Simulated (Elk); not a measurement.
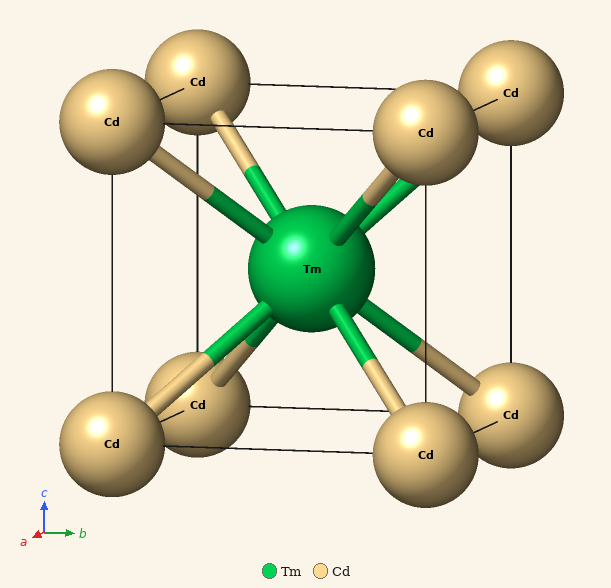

Figure: ball-and-stick view slightly off an axis. One conventional unit cell is outlined, and atoms on its boundary appear in each equivalent place.

Treated as bonds: Cd–Tm up to 3.54 Å (cut-off distances).

**What is the formula unit?**

TmCd. The cell holds 1 Tm, 1 Cd, counting shared atoms by their share.

**What lies around Tm?**

Eight Cd in a cubic arrangement.

**How far does the bonding extend?**

The bonds build a three-dimensional framework.

The structure comes from a structure as deposited in the Crystallography Open Database. Earlier steps of the study may have refined or changed the cell and positions. It was set up as input for a calculation with Elk.

Time and hardware: the Elk run behind this (2 atoms in its input) lasted 5.1 min of wall time on one thread (processor not recorded). Launch command: `OMP_NUM_THREADS=1 elk`.
